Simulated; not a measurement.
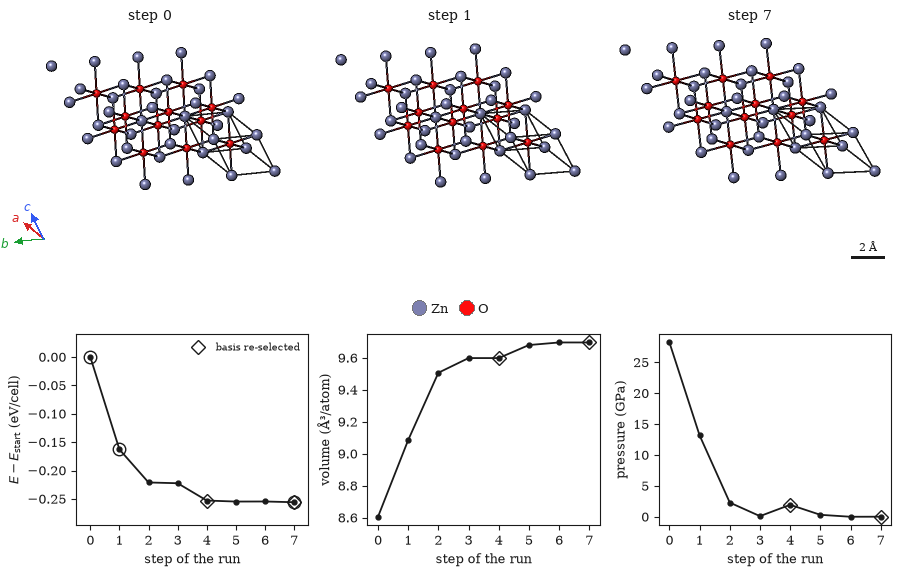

Frames of a relaxation of crystalline ZnO (a generated structure, set up in R-3m) (coarse preliminary run), marked on the history of the run. A ball-and-stick model of the cell of the calculation, repeated 2 × 3 × 2 with one cell outlined, seen from a free direction.

Case: Co → Zn on all its sites, cell and atoms relaxed.

These are results of DFT PBEsol, scalar-relativistic, plane waves, PAW, not measurements. Settings: plane-wave cutoff 420 eV; k-point mesh 12 × 12 × 12; occupations gaussian; smearing width 0.1 eV; no spin polarisation; cell and atoms relaxed; force threshold 0.05 eV/Å; at most 60 steps.

Question: Describe the path.

Answer: The energy falls by 0.256 eV per cell of the calculation in 5 accepted moves (7 points after the start). All forces vanish by symmetry, so only the cell relaxes. Pressure: 28.22 GPa at the start and 0.02 GPa at the end. The SCF was repeated twice at an unchanged geometry on a basis and grid sized afresh for the cell, which shifted the energy by 30.5 meV per cell of the calculation at most. The atoms keep their places relative to the cell (all moves are under 0.005 Å). The drawn cell changes as follows: a = b = c 2.794 → 3.015 Å (+7.9 %), α 65.3° → 60.0°, β 65.3° → 60.0°, γ 65.3° → 60.0°; the volume changes by +12.7 %. Near-neighbour distances that change, for instance: O–Zn 2.056 → 2.132 Å. Bond angles that change, for instance: Zn–O–Zn 94.4° → 90.0°, Zn–O–Zn 85.6° → 90.0°, O–Zn–O 85.6° → 90.0°. The space group (tolerance 0.01 Å) goes from R-3m (No. 166) to Fm-3m (No. 225). Energy changes below include the shifts from bases selected anew. From step 0 to 1: volume +5.6 %, energy −0.163 eV per cell of the calculation. From step 1 to 7: volume +6.7 %, energy −93.0 meV per cell of the calculation.

```tsv
step	E − E(0), meV/atom	pressure, GPa	volume, Å³/atom	note
0	0.00	28.22	8.606	
1	-81.41	13.17	9.086	
2	-110.52	2.30	9.507	
3	-111.20	0.11	9.599	
4	-126.44	1.94	9.599	same geometry, new basis
5	-127.34	0.32	9.680	
6	-127.28	0.01	9.696	
7	-127.93	0.02	9.696	same geometry, new basis
```

Timing: the PBEsol cell relaxation behind this (2 atoms in its input) needed 19 s of wall time on one thread of Intel Xeon Platinum 8488C (Sapphire Rapids), with a peak memory of 0.45 GiB. Launch command: `dft run input.yaml --threads 1 --pin off --max-ram 2560MiB --backend cpu --events-out ev --progress --plain --runs-dir out`. The host was shared, so the time is rough. The program was a development build.
